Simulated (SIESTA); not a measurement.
## Al$_{2}$O$_{3}$: 7 runs along one coordinate

System: Al$_{2}$O$_{3}$ (P-6m2, 5 atoms in the cell).
Method: Kohn-Sham DFT of a periodic cell, LDA, PseudoDojo 0.4 standard, converted to PSML, no spin polarisation (SIESTA 5.4.2).

The 7 runs differ only in the geometry, by an even scaling of the cell at fixed fractional positions. The structure derives from a Materials Project entry.

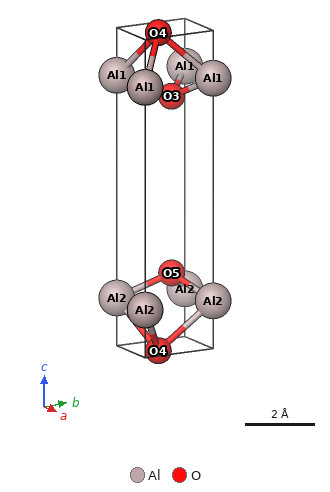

Figure 1. The structure of run 4 (ball-and-stick view of the cell of the calculation, seen slightly off an axis; atoms are numbered from 1 in the order of the input). An atom can appear more than once, as a periodic image.

### Input of run 4
```
SystemName                      Al2O3
SystemLabel                     Al2O3
NumberOfSpecies                 2
NumberOfAtoms                   5
%block ChemicalSpeciesLabel
  1  13 Al
  2   8 O
%endblock ChemicalSpeciesLabel

LatticeConstant                 1.0 Ang
%block LatticeVectors
     2.8843249483     0.0000000000     0.0000000000
    -1.4421624742     2.4978986780     0.0000000000
     0.0000000000     0.0000000000     9.3367544600
%endblock LatticeVectors
AtomicCoordinatesFormat         Fractional
%block AtomicCoordinatesAndAtomicSpecies
     0.0000000000     0.0000000000     0.8500076700  1  Al
     0.0000000000     0.0000000000     0.1499923300  1  Al
     0.3333333333     0.6666666667     0.7776830800  2  O
     0.6666666667     0.3333333333     0.0000000000  2  O
     0.3333333333     0.6666666667     0.2223169200  2  O
%endblock AtomicCoordinatesAndAtomicSpecies

%block kgrid.MonkhorstPack
    8   0   0  0.0
    0   8   0  0.0
    0   0   2  0.0
%endblock kgrid.MonkhorstPack
XC.Functional                   LDA
XC.Authors                      PW92
PAO.BasisSize                   DZP
PAO.EnergyShift                 0.003 Ry
Mesh.Cutoff                     800 Ry
OccupationFunction              FD
ElectronicTemperature           0.05 eV
MaxSCFIterations                120
SCF.MustConverge                false
SCF.Mixer.Method                Pulay
SCF.Mixer.Weight                0.25
SCF.Mixer.History               8
SCF.DM.Tolerance                5.0e-05
SCF.H.Tolerance                 1.0e-03 eV
WriteForces                     true
Charge.Mulliken                 end
```

Command:
```bash
siesta Al2O3.fdf > Al2O3.out 2>&1
```

Lattice vectors (Å) and fractional positions of run 4:
```
   2.884325    0.000000    0.000000
  -1.442162    2.497899    0.000000
   0.000000    0.000000    9.336754
Al  0.000000  0.000000  0.850008
Al  0.000000  0.000000  0.149992
O   0.333333  0.666667  0.777683
O   0.666667  0.333333  0.000000
O   0.333333  0.666667  0.222317
```

Run 6 differs from it as follows:
```diff
-     2.8843249483     0.0000000000     0.0000000000
-    -1.4421624742     2.4978986780     0.0000000000
-     0.0000000000     0.0000000000     9.3367544600
+     2.9222809450     0.0000000000     0.0000000000
+    -1.4611404726     2.5307695354     0.0000000000
+     0.0000000000     0.0000000000     9.4596205823
```

### Results, with one run withheld

| run | volume per atom (Å³) | free energy per atom, from the lowest run given (meV) | pressure (GPa) | gap on the mesh (eV) |
| --- | --- | --- | --- | --- |
| 1 | 12.647 | 2.54 | 3.23 | 5.35 |
| 2 | 12.916 | 0.00 | −0.10 | 5.16 |
| 3 | 13.185 | 2.76 | −3.13 | 4.98 |
| 4 | 13.454 | 10.31 | −5.80 | 4.80 |
| 5 | 13.723 | 22.17 | −8.23 | 4.63 |
| 6 | 13.992 | ? | ? | ? |
| 7 | 14.261 | 57.01 | −12.34 | 4.30 |

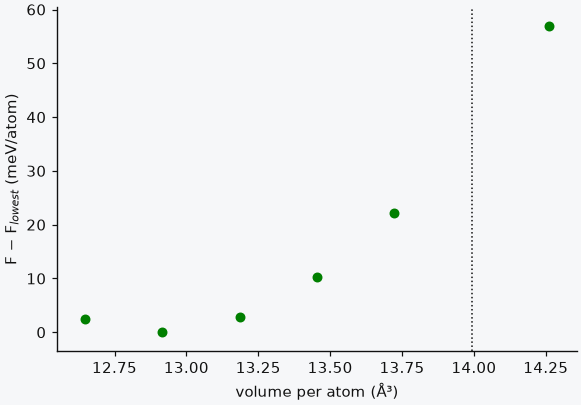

Figure 2. Free energy per atom of the runs given; the dotted line marks run 6.

Estimate the energy of run 6 from the others.

A cubic polynomial in V^(−2/3) (the Birch–Murnaghan form), fitted to the 6 runs given, misses them by at most 0.01 meV per atom. With x = V^(−2/3) − 0.17772 Å⁻², it reads F = 6.7845 − 3367 x + 4.1597e+05 x² + 2.3679e+05 x³ (meV per atom). At run 6 it gives 37.86 meV per atom, and the run itself gives 37.86. The slope of the fit gives a pressure −dF/dV of −10.42 GPa there, and the run prints −10.39 GPa. The fit has its minimum at 12.906 Å³ per atom, where V d²F/dV² gives 153 GPa. Cell shape and fractional positions are held, so this is the stiffness under even scaling; the relaxed bulk modulus wasn't computed and can be far lower in a crystal of layers, chains or molecules like this one. The gap on the mesh goes, without turning, from 5.35 eV in run 1 to 4.30 eV in run 7; run 6 has 4.46 eV. These are gaps of this functional on this mesh, which can miss the band edges; they aren't the measured gap.

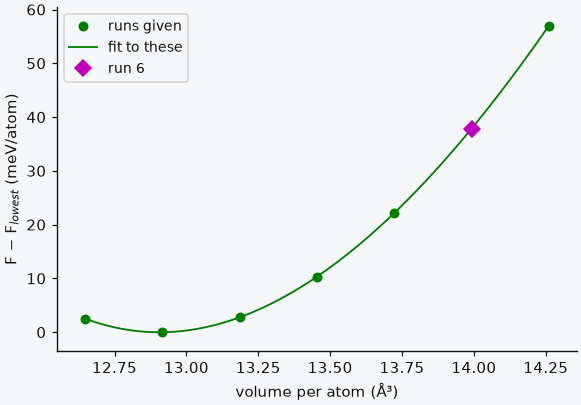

Figure 3. The fit and the withheld run.

### Some lines of the output (run 6)
```
[...]
outcell: Cell volume (Ang**3)        :     69.9598
stepf: Fermi-Dirac step function
siesta: Etot    =     -1477.973708
siesta: FreeEng =     -1477.973708
        iscf     Eharris(eV)        E_KS(eV)     FreeEng(eV)     dDmax    Ef(eV) dHmax(eV)
siesta: E_KS(eV) =            -1483.0576
siesta: E_KS - E_eggbox =     -1483.0576
siesta: Etot    =     -1483.057631
siesta: FreeEng =     -1483.057631
siesta:         Fermi =      -6.143717
siesta: Cell volume =         69.959755 Ang**3
    Orbital volume contribution        =           4.495175 eV
```

Notes: Points of doubt noted for this run: mulliken charges mean little with such far-reaching orbitals. With a small basis of atomic orbitals these values can differ much from converged plane-wave results.

Run times: 7 timed runs behind this (LDA single point; inputs of 5 atoms) took 2.4 to 2.9 min of wall time each (median 2.6 min), on one thread of Arm Neoverse V1. The hosts were shared with other jobs.
